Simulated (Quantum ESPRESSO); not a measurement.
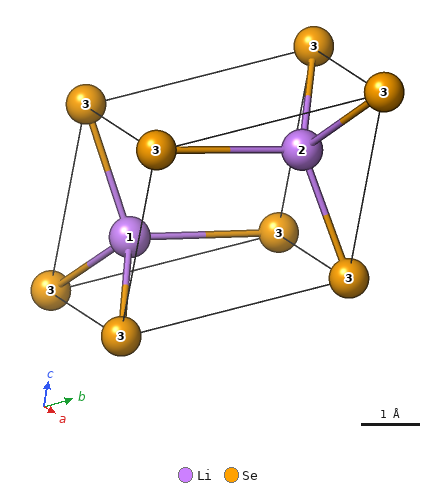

Figure 1. The input geometry (ball-and-stick view of the cell of the calculation, seen slightly off an axis; atoms are numbered from 1 in the order of the input). An atom can appear more than once, as a periodic image.

# Projected density-of-states run of Li2Se (part 1 of 2)

The run: projected density-of-states run of Li2Se (3 atoms in the cell). Method and program: Kohn-Sham DFT of a periodic cell, PBE with D3(BJ), PseudoDojo 0.4 SR PBEsol stringent, no spin polarisation (Quantum ESPRESSO 7.5).

The structure derives from an entry of the Crystallography Open Database.

## The program's output
```
This program is part of the open-source Quantum ESPRESSO suite
     for quantum simulation of materials; please cite
         "P. Giannozzi et al., J. Phys.:Condens. Matter 21 395502 (2009);
         "P. Giannozzi et al., J. Phys.:Condens. Matter 29 465901 (2017);
         "P. Giannozzi et al., J. Chem. Phys. 152 154105 (2020);
          URL
     in publications or presentations arising from this work. More details at

     IMPORTANT: XC functional enforced from input :
     Exchange-correlation= PBE
                           (   1   4   3   4   0   0   0)
     Any further DFT definition will be discarded
     Please, verify this is what you really want

     G-vector sticks info
     --------------------
     sticks:   dense  smooth     PW     G-vecs:    dense   smooth      PW
     Sum        1843    1843    511                52345    52345    7799

     Using Slab Decomposition

     bravais-lattice index     =            0
     lattice parameter (alat)  =       8.0241  a.u.
     unit-cell volume          =     365.3218 (a.u.)^3
     number of atoms/cell      =            3
     number of atomic types    =            2
     number of electrons       =        30.00
     number of Kohn-Sham states=           22
     kinetic-energy cutoff     =     104.0000  Ry
     charge density cutoff     =     416.0000  Ry
     scf convergence threshold =      6.0E-10
     mixing beta               =       0.5000
     number of iterations used =            8  plain     mixing
     Exchange-correlation= PBE
                           (   1   4   3   4   0   0   0)

     celldm(1)=   8.024110  celldm(2)=   0.000000  celldm(3)=   0.000000
     celldm(4)=   0.000000  celldm(5)=   0.000000  celldm(6)=   0.000000

     crystal axes: (cart. coord. in units of alat)
               a(1) = (   0.000000   0.707107   0.707107 )
               a(2) = (   0.707107   0.000000   0.707107 )
               a(3) = (   0.707107   0.707107   0.000000 )

     reciprocal axes: (cart. coord. in units 2 pi/alat)
               b(1) = ( -0.707107  0.707107  0.707107 )
               b(2) = (  0.707107 -0.707107  0.707107 )
               b(3) = (  0.707107  0.707107 -0.707107 )

     PseudoPot. # 1 for Li read from file:
     Li.upf
     Pseudo is Norm-conserving, Zval =  3.0
     Generated using ONCVPSP code by D. R. Hamann
     Using radial grid of 1944 points,  4 beta functions with:
                l(1) =   0
                l(2) =   0
                l(3) =   1
                l(4) =   1

     PseudoPot. # 2 for Se read from file:
     Se.upf
     Pseudo is Norm-conserving + core correction, Zval = 24.0
     Generated using ONCVPSP code by D. R. Hamann
     Using radial grid of 1198 points,  6 beta functions with:
                l(1) =   0
                l(2) =   0
                l(3) =   1
                l(4) =   1
                l(5) =   2
                l(6) =   2

     atomic species   valence    mass     pseudopotential
     Li                3.00     6.94000     Li( 1.00)
     Se               24.00    78.97100     Se( 1.00)

     No symmetry found

   Cartesian axes

     site n.     atom                  positions (alat units)
         1        Li     tau(   1) = (   0.3633733   0.4260809   0.3619329  )
         2        Li     tau(   2) = (   1.0436983   0.9853211   1.0506485  )
         3        Se     tau(   3) = (   0.0071419   0.7099183   0.7087389  )

     --------------------------------------------
     DFT-D3 Dispersion Correction (3-body terms):
     --------------------------------------------
       Reference C6 values for interpolation:

         atom   Coordination number   C6
         Li         0.000          2326.89
         Li         0.987           170.64
         Se         0.000           427.35
         Se         0.990           427.57
         Se         1.981           421.05

       Values used:

         atom   Coordination number  R0_AB[au]  C6      C8
         Li         7.701            3.303    170.64  12899.87
         Li         7.643            3.303    170.64  12899.87
         Se         7.380            3.332    421.05  29958.36

         Molecular C6 ( Ry / a.u.^6 ) =      2099.50

     number of k points=    36  Fermi-Dirac smearing, width (Ry)=  0.0100
                       cart. coord. in units 2pi/alat
        k(    1) = (   0.0000000   0.0000000   0.0000000), wk =   0.0312500
        k(    2) = (   0.1767767   0.1767767  -0.1767767), wk =   0.0625000
        k(    3) = (  -0.3535534  -0.3535534   0.3535534), wk =   0.0312500
        k(    4) = (   0.3535534   0.0000000   0.0000000), wk =   0.0625000
        k(    5) = (  -0.1767767  -0.5303301   0.5303301), wk =   0.0625000
        k(    6) = (   0.0000000  -0.3535534   0.3535534), wk =   0.0625000
        k(    7) = (  -0.7071068   0.0000000   0.0000000), wk =   0.0312500
        k(    8) = (  -0.7071068   0.3535534   0.0000000), wk =   0.0625000
        k(    9) = (  -0.1767767  -0.1767767  -0.1767767), wk =   0.0625000
        k(   10) = (  -0.1767767   0.1767767   0.1767767), wk =   0.0625000
        k(   11) = (   0.1767767  -0.1767767   0.1767767), wk =   0.0625000
        k(   12) = (   0.3535534   0.3535534   0.3535534), wk =   0.0312500
        k(   13) = (   0.3535534  -0.3535534  -0.3535534), wk =   0.0312500
        k(   14) = (  -0.3535534   0.3535534  -0.3535534), wk =   0.0312500
        k(   15) = (   0.0000000   0.3535534  -0.0000000), wk =   0.0625000
        k(   16) = (  -0.0000000   0.0000000   0.3535534), wk =   0.0625000
        k(   17) = (   0.1767767   0.5303301   0.5303301), wk =   0.0625000
        k(   18) = (   0.1767767  -0.5303301  -0.5303301), wk =   0.0625000
        k(   19) = (  -0.1767767   0.5303301  -0.5303301), wk =   0.0625000
        k(   20) = (  -0.5303301  -0.1767767  -0.5303301), wk =   0.0625000
        k(   21) = (   0.5303301   0.1767767  -0.5303301), wk =   0.0625000
        k(   22) = (  -0.5303301   0.1767767   0.5303301), wk =   0.0625000
        k(   23) = (   0.5303301  -0.1767767   0.5303301), wk =   0.0625000
        k(   24) = (   0.5303301   0.5303301  -0.1767767), wk =   0.0625000
        k(   25) = (  -0.5303301   0.5303301   0.1767767), wk =   0.0625000
        k(   26) = (   0.5303301  -0.5303301   0.1767767), wk =   0.0625000
        k(   27) = (  -0.5303301  -0.5303301  -0.1767767), wk =   0.0625000
        k(   28) = (  -0.0000000   0.3535534   0.3535534), wk =   0.0625000
        k(   29) = (  -0.3535534  -0.0000000  -0.3535534), wk =   0.0625000
        k(   30) = (   0.3535534  -0.0000000  -0.3535534), wk =   0.0625000
        k(   31) = (   0.3535534   0.3535534  -0.0000000), wk =   0.0625000
        k(   32) = (  -0.3535534   0.3535534  -0.0000000), wk =   0.0625000
        k(   33) = (  -0.0000000  -0.7071068   0.0000000), wk =   0.0312500
        k(   34) = (   0.0000000  -0.0000000  -0.7071068), wk =   0.0312500
        k(   35) = (   0.3535534  -0.7071068   0.0000000), wk =   0.0625000
        k(   36) = (   0.7071068  -0.0000000   0.3535534), wk =   0.0625000

     Dense  grid:    52345 G-vectors     FFT dimensions: (  54,  54,  54)

     Check: negative core charge=   -0.000020

     Initial potential from superposition of free atoms

     starting charge      29.9904, renormalised to      30.0000
     Starting wfcs are   17 randomized atomic wfcs +    5 random wfcs

     Self-consistent Calculation

     iteration #  1     ecut=   104.00 Ry     beta= 0.50
     Davidson diagonalization with overlap
     ethr =  1.00E-02,  avg # of iterations =  6.6

     Threshold (ethr) on eigenvalues was too large:
     Diagonalizing with lowered threshold

     Davidson diagonalization with overlap
     ethr =  1.76E-04,  avg # of iterations =  2.8

     total energy              =    -706.28608183 Ry
     estimated scf accuracy    <       0.05267002 Ry

     iteration #  2     ecut=   104.00 Ry     beta= 0.50
     Davidson diagonalization with overlap
     ethr =  1.76E-04,  avg # of iterations =  2.1

     total energy              =    -706.29294197 Ry
     estimated scf accuracy    <       0.00457190 Ry

     iteration #  3     ecut=   104.00 Ry     beta= 0.50
     Davidson diagonalization with overlap
     ethr =  1.52E-05,  avg # of iterations =  3.4

     total energy              =    -706.29344809 Ry
     estimated scf accuracy    <       0.00085455 Ry

     iteration #  4     ecut=   104.00 Ry     beta= 0.50
     Davidson diagonalization with overlap
     ethr =  2.85E-06,  avg # of iterations =  3.5

     total energy              =    -706.29351434 Ry
     estimated scf accuracy    <       0.00003683 Ry

     iteration #  5     ecut=   104.00 Ry     beta= 0.50
     Davidson diagonalization with overlap
     ethr =  1.23E-07,  avg # of iterations =  2.1

     total energy              =    -706.29352278 Ry
     estimated scf accuracy    <       0.00000540 Ry

     iteration #  6     ecut=   104.00 Ry     beta= 0.50
     Davidson diagonalization with overlap
     ethr =  1.80E-08,  avg # of iterations =  2.0

     total energy              =    -706.29352338 Ry
     estimated scf accuracy    <       0.00000027 Ry

     iteration #  7     ecut=   104.00 Ry     beta= 0.50
     Davidson diagonalization with overlap
     ethr =  8.95E-10,  avg # of iterations =  2.0

     total energy              =    -706.29352350 Ry
     estimated scf accuracy    <       0.00000007 Ry

     iteration #  8     ecut=   104.00 Ry     beta= 0.50
     Davidson diagonalization with overlap
     ethr =  2.48E-10,  avg # of iterations =  2.0

     total energy              =    -706.29352350 Ry
     estimated scf accuracy    <          4.8E-09 Ry

     iteration #  9     ecut=   104.00 Ry     beta= 0.50
     Davidson diagonalization with overlap
     ethr =  1.60E-11,  avg # of iterations =  2.0

     End of self-consistent calculation

          k = 0.0000 0.0000 0.0000 (  6567 PWs)   bands (ev):

  -201.8208-141.5440-141.5383-141.5320 -41.9451 -41.9442 -41.9305 -41.9241
   -41.9226 -40.8561 -40.8025  -7.4599   3.2990   3.9837   4.2818   7.2614
     9.3761   9.5858   9.9512  13.6346  14.4898  14.6569

          k = 0.1768 0.1768-0.1768 (  6540 PWs)   bands (ev):

  -201.8208-141.5440-141.5383-141.5320 -41.9453 -41.9443 -41.9306 -41.9241
   -41.9226 -40.8533 -40.8045  -7.3136   1.9812   3.4440   4.0072   8.2799
    10.1861  10.5161  11.0534  12.4638  12.5447  15.3477

          k =-0.3536-0.3536 0.3536 (  6550 PWs)   bands (ev):

  -201.8208-141.5440-141.5383-141.5320 -41.9459 -41.9440 -41.9306 -41.9240
   -41.9225 -40.8501 -40.8069  -7.1518   0.9674   3.1498   3.7953   8.9059
     9.6271  10.9238  11.9058  14.1632  15.0661  15.5162

          k = 0.3536 0.0000 0.0000 (  6486 PWs)   bands (ev):

  -201.8208-141.5440-141.5383-141.5320 -41.9451 -41.9445 -41.9306 -41.9241
   -41.9225 -40.8530 -40.8047  -7.2504   2.3037   3.0848   3.2442   8.1195
     9.7477  11.0754  11.5820  11.8120  15.3848  16.6262

          k =-0.1768-0.5303 0.5303 (  6548 PWs)   bands (ev):

  -201.8208-141.5440-141.5383-141.5320 -41.9458 -41.9441 -41.9306 -41.9241
   -41.9225 -40.8499 -40.8070  -7.0891   1.3875   2.5880   3.0743   8.1948
    10.9363  11.1287  12.1856  14.1298  14.9861  15.9282

          k = 0.0000-0.3536 0.3536 (  6537 PWs)   bands (ev):

  -201.8208-141.5440-141.5383-141.5320 -41.9454 -41.9445 -41.9306 -41.9240
   -41.9226 -40.8483 -40.8088  -7.1274   1.5686   2.3739   3.5391   9.2596
     9.9427  11.0946  11.7836  12.1360  14.8245  16.6894

          k =-0.7071 0.0000 0.0000 (  6526 PWs)   bands (ev):

  -201.8208-141.5440-141.5383-141.5320 -41.9458 -41.9441 -41.9306 -41.9241
   -41.9224 -40.8498 -40.8069  -7.0237   1.5910   2.4813   2.6477   6.8191
     9.7918  13.8695  14.2942  15.0362  15.3325  16.5938

          k =-0.7071 0.3536 0.0000 (  6588 PWs)   bands (ev):

  -201.8208-141.5440-141.5383-141.5320 -41.9458 -41.9441 -41.9306 -41.9242
   -41.9224 -40.8494 -40.8073  -7.0175   1.8059   2.1814   2.3209   8.8410
    10.4854  10.9205  12.5260  14.7502  15.3897  15.9168

          k =-0.1768-0.1768-0.1768 (  6540 PWs)   bands (ev):

  -201.8208-141.5440-141.5383-141.5320 -41.9452 -41.9442 -41.9305 -41.9242
   -41.9226 -40.8534 -40.8046  -7.2770   2.3220   3.0568   3.8192   8.6645
     9.3774  10.0345  10.7558  13.4690  13.5291  14.8503

          k =-0.1768 0.1768 0.1768 (  6540 PWs)   bands (ev):

  -201.8208-141.5440-141.5383-141.5320 -41.9451 -41.9445 -41.9306 -41.9241
   -41.9226 -40.8530 -40.8049  -7.3119   1.9939   3.4159   4.0142   8.2915
    10.1278  10.4988  11.0427  12.5261  12.5847  15.3130

          k = 0.1768-0.1768 0.1768 (  6540 PWs)   bands (ev):

  -201.8208-141.5440-141.5383-141.5320 -41.9454 -41.9442 -41.9306 -41.9241
   -41.9226 -40.8515 -40.8064  -7.2846   2.2449   3.0234   3.9710   8.5609
     9.6311  10.3166  10.6975  13.0777  13.2253  14.9894

          k = 0.3536 0.3536 0.3536 (  6550 PWs)   bands (ev):

  -201.8208-141.5440-141.5383-141.5320 -41.9453 -41.9442 -41.9305 -41.9243
   -41.9226 -40.8504 -40.8070  -7.0718   1.1246   2.8496   3.6501   8.8826
     9.3348   9.9561  11.5691  15.6372  16.1623  16.2021

          k = 0.3536-0.3536-0.3536 (  6550 PWs)   bands (ev):

  -201.8208-141.5440-141.5383-141.5320 -41.9458 -41.9441 -41.9306 -41.9240
   -41.9225 -40.8492 -40.8078  -7.1483   0.9723   3.1268   3.8073   8.8917
     9.5707  10.9338  11.8872  14.2011  15.1374  15.4544

          k =-0.3536 0.3536-0.3536 (  6550 PWs)   bands (ev):

  -201.8208-141.5440-141.5383-141.5320 -41.9457 -41.9441 -41.9306 -41.9241
   -41.9226 -40.8458 -40.8114  -7.0887   1.0811   2.7905   3.8067   8.9009
     9.3772  10.3690  11.5800  15.1029  15.8718  15.9905

          k = 0.0000 0.3536-0.0000 (  6486 PWs)   bands (ev):

  -201.8208-141.5440-141.5383-141.5320 -41.9456 -41.9442 -41.9305 -41.9240
   -41.9227 -40.8495 -40.8080  -7.2331   2.4922   2.5974   3.3975   8.1761
     9.8060  11.3114  11.4359  12.0109  15.4293  15.8328

          k =-0.0000 0.0000 0.3536 (  6486 PWs)   bands (ev):

  -201.8208-141.5440-141.5383-141.5320 -41.9452 -41.9444 -41.9306 -41.9241
   -41.9225 -40.8531 -40.8045  -7.2510   2.3014   3.0980   3.2393   8.1155
     9.7417  11.0594  11.5905  11.8240  15.3839  16.6272

          k = 0.1768 0.5303 0.5303 (  6548 PWs)   bands (ev):

  -201.8208-141.5440-141.5383-141.5320 -41.9451 -41.9446 -41.9305 -41.9242
   -41.9225 -40.8501 -40.8069  -7.0484   1.6394   2.2806   2.9540   8.2801
    10.5043  11.0301  11.6470  14.2086  15.8174  16.8365

          k = 0.1768-0.5303-0.5303 (  6548 PWs)   bands (ev):

  -201.8208-141.5440-141.5383-141.5320 -41.9458 -41.9441 -41.9306 -41.9241
   -41.9225 -40.8495 -40.8074  -7.0874   1.3992   2.6736   2.9507   8.1875
    10.9724  11.1704  12.3090  14.0089  14.8527  15.8934

          k =-0.1768 0.5303-0.5303 (  6548 PWs)   bands (ev):

  -201.8208-141.5440-141.5383-141.5320 -41.9451 -41.9447 -41.9306 -41.9241
   -41.9225 -40.8478 -40.8091  -7.0569   1.5722   2.2377   3.1155   8.2893
    10.5064  11.0388  11.7535  14.3440  15.5979  16.7254

          k =-0.5303-0.1768-0.5303 (  6548 PWs)   bands (ev):

  -201.8208-141.5440-141.5383-141.5320 -41.9457 -41.9441 -41.9305 -41.9241
   -41.9227 -40.8464 -40.8105  -7.0301   1.6160   2.4072   2.6932   8.2147
    11.0435  11.3473  11.6655  13.5984  15.7537  16.5970

          k = 0.5303 0.1768-0.5303 (  6548 PWs)   bands (ev):

  -201.8208-141.5440-141.5383-141.5320 -41.9454 -41.9446 -41.9305 -41.9240
   -41.9226 -40.8460 -40.8107  -7.0705   1.3689   2.3684   3.2087   8.4544
    10.7657  11.3476  11.5797  14.1340  15.4646  16.2810

          k =-0.5303 0.1768 0.5303 (  6548 PWs)   bands (ev):

  -201.8208-141.5440-141.5383-141.5320 -41.9452 -41.9448 -41.9305 -41.9240
   -41.9226 -40.8455 -40.8112  -7.0687   1.3778   2.3506   3.2129   8.4633
    10.7014  11.3051  11.6138  14.1688  15.5142  16.3348

          k = 0.5303-0.1768 0.5303 (  6548 PWs)   bands (ev):

  -201.8208-141.5440-141.5383-141.5320 -41.9459 -41.9441 -41.9305 -41.9240
   -41.9227 -40.8437 -40.8131  -7.0387   1.5497   2.3850   2.8120   8.2084
    10.9911  11.4954  12.0094  13.5235  15.4568  16.3073

          k = 0.5303 0.5303-0.1768 (  6548 PWs)   bands (ev):

  -201.8208-141.5440-141.5383-141.5320 -41.9459 -41.9440 -41.9306 -41.9241
   -41.9225 -40.8501 -40.8068  -7.0899   1.3932   2.6892   2.9508   8.2003
    10.9508  11.1939  12.3105  14.0345  14.8215  15.8816

          k =-0.5303 0.5303 0.1768 (  6548 PWs)   bands (ev):

  -201.8208-141.5440-141.5383-141.5320 -41.9458 -41.9441 -41.9306 -41.9241
   -41.9225 -40.8496 -40.8072  -7.0880   1.3954   2.5766   3.0779   8.1732
    10.9245  11.1164  12.2055  14.1163  15.0119  15.9410

          k = 0.5303-0.5303 0.1768 (  6548 PWs)   bands (ev):

  -201.8208-141.5440-141.5383-141.5320 -41.9453 -41.9446 -41.9306 -41.9241
   -41.9225 -40.8480 -40.8089  -7.0576   1.5712   2.2460   3.1132   8.2596
    10.5344  11.0461  11.7846  14.3081  15.5729  16.7111

          k =-0.5303-0.5303-0.1768 (  6548 PWs)   bands (ev):

  -201.8208-141.5440-141.5383-141.5320 -41.9452 -41.9445 -41.9306 -41.9242
   -41.9225 -40.8502 -40.8068  -7.0491   1.6433   2.2713   2.9638   8.3018
    10.4621  11.0037  11.6525  14.2515  15.8426  16.8188
```

Cost: the Quantum ESPRESSO run behind this (3 atoms in its input) took 2.2 min of wall time on one thread of Intel Xeon Platinum 8488C (Sapphire Rapids). The host was shared, so the time is rough.
